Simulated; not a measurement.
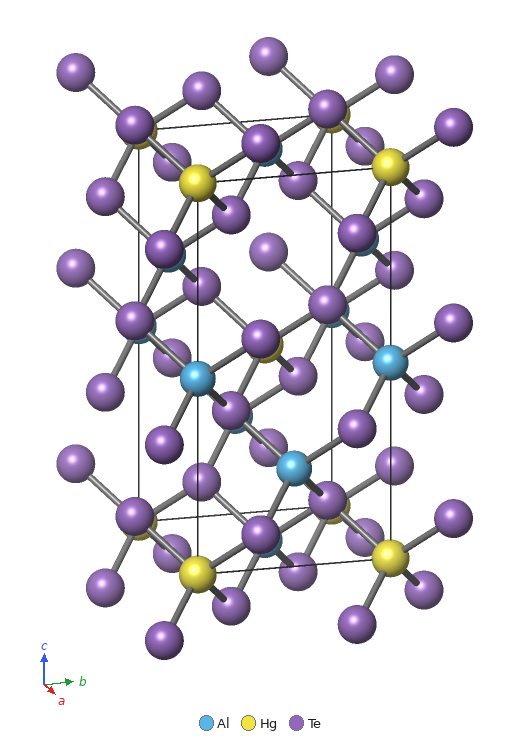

The crystal in a ball-and-stick representation, seen slightly off an axis. The conventional unit cell is drawn as a box. The bonded neighbours beyond the faces are included.

Unit-cell dimensions: a = 6.00 Å, b = 6.00 Å, c = 12.11 Å, α = 90.00°, β = 90.00°, γ = 90.00°.

Treated as bonds: Al–Te up to 3.29 Å, Hg–Te up to 3.29 Å (cut-off distances).

The composition is Al₂HgTe₄.

What lattice type does the structure have?

Body-centred tetragonal.

State the space group and its number.

I-4 (No. 82), with Al on 2c, Al on 2b, Hg on 2a and Te on 8g.

How do the bonded atoms link up through the crystal?

The bonds build a three-dimensional framework.

The structure was taken from a structure as deposited in the Crystallography Open Database. Earlier steps of the study may have refined or changed the cell and positions. It went into a calculation with the program.

At this level of theory the cell isn't at rest (compressed, at 5 GPa and force components up to 1.3 eV/Å), so its distances can differ from those at equilibrium, the more so the softer the solid.

Run time: the PBEsol single point behind this (7 atoms in its input) needed 2 s of wall time on 4 threads (processor not recorded). Command: `dft run input.yaml --threads 4 --pin off --max-ram 9216MiB --backend cpu --events-out ev --progress --plain --runs-dir out`. The program was a development build.
